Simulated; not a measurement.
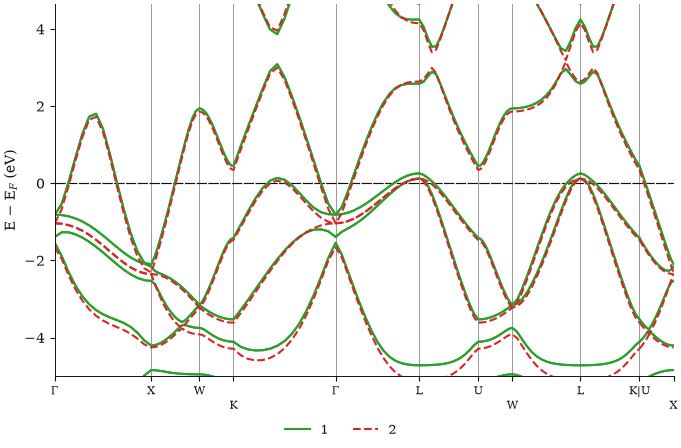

Band structures of rocksalt HgSe, space group Fm-3m, 2 atoms in the primitive cell (cubic a = 5.809 Å), by two methods on the same cell. Each is counted from its own Fermi level.

### Which curve is which? The methods: LDA+SOC, LDA.

1 is LDA+SOC; 2 is LDA. LDA+SOC gives a metal and LDA gives a metal. Spin-orbit coupling splits levels that are degenerate without it.

Settings. LDA+SOC: built-in PAW, spin-orbit coupling, no magnetisation, 6×6×6 k mesh, 420 eV cutoff, Fermi-Dirac smearing of 0.05 eV. LDA: built-in PAW, no spin polarisation, no spin-orbit coupling, 8×8×8 k mesh, 420 eV cutoff, Fermi-Dirac smearing of 0.05 eV.

Bands are joined in order of energy. The cell is at −7 GPa in LDA+SOC and −6 GPa in LDA. The PAW data sets were made with another functional. The usual form of HgSe is zincblende.

Wall-clock times with 2 atoms in the input: LDA band structure, 3.9 s; LDA band structure with spin-orbit coupling, 22 s. They ran on 2 threads of Arm Neoverse V1. Each time covers all that its run computed. The hosts were shared, and the program was a development build.
